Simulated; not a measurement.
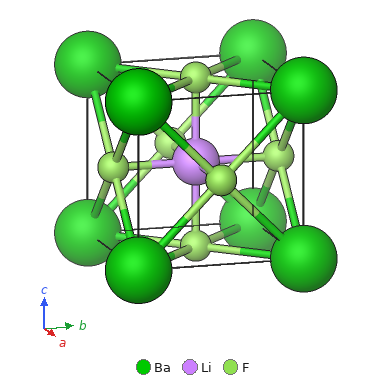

Shown here is a ball-and-stick view of the crystal, taken slightly off an axis. One conventional unit cell is framed, with atoms on its boundary repeated.

BaLiF3, cubic perovskite, space group Pm-3m (No. 221), a = 3.981 Å, b = 3.981 Å, c = 3.981 Å, α = 90.00°, β = 90.00°, γ = 90.00°. It derives from a structure listed in the Materials Project. Earlier steps of the study, as a rule a relaxation of our own, may have changed the cell and positions, so they can lie some per cent off the listed ones. A calculation with the program used it as input.

This one geometry was computed with an electronic-structure code (DFT, plane waves, PAW) at six levels of theory: PBE, r2SCANh, r2SCAN, LDA, dielectric-dependent PBE0 (fraction 1/eps_inf of PBE) and PBE0. It was relaxed beforehand with r2SCAN.

Q: Which level gives the highest pressure at this volume, and what does that say about its equilibrium volume?

A: Highest: PBE (3.0 GPa), which points to the largest equilibrium volume. Lowest, with the smallest volume: LDA (-5.6 GPa). Levels within 0.5 GPa of each other can't be told apart.

Q: How does the band gap change with the level of theory?

A: LDA: a gap of 6.58 eV, direct; PBE: a gap of 6.74 eV, direct; r2SCAN: a gap of 7.40 eV, direct; r2SCANh: a gap of 8.42 eV, direct; PBE0: a gap of 9.52 eV, direct; dielectric-dependent PBE0 (fraction 1/eps_inf of PBE): a gap of 11.00 eV, direct.

Q: Collect the results in a table.

A:
| level | cutoff (eV) | k-mesh of the run's cell | gap (eV) | pressure (GPa) |
| --- | --- | --- | --- | --- |
| PBE | 420 | 6×6×6 | 6.74 | 3.0 |
| r2SCANh | 500 | 4×4×4 | 8.42 | -0.5 |
| r2SCAN | 500 | 6×6×6 | 7.40 | 0.0 |
| LDA | 420 | 6×6×6 | 6.58 | -5.6 |
| dielectric-dependent PBE0 (fraction 1/eps_inf of PBE) | 420 | 4×4×4 | 11.00 | -0.5 |
| PBE0 | 420 | 4×4×4 | 9.52 | 0.7 |

Gaps are taken on the k-mesh, the band path or extra points of each run.

Timing: 6 timed runs behind this (inputs of 5 atoms) took 0.59 to 18 s of wall time each (median 7.3 s), on 4 threads of Intel Xeon 6975P-C (Granite Rapids). Among them: LDA single point, 0.59 s; PBE band structure, 0.81 s; r2SCAN single point, 1.1 s; PBE0 single point, 14 s; r2SCANh single point, 18 s. Launch command: `dft run input.yaml --threads 4 --pin off --max-ram 5529MiB --backend cpu --events-out ev --progress --plain --runs-dir out`. The times give a sense of scale, and aren't a controlled comparison. The hosts were shared with other jobs. The program was a development build.
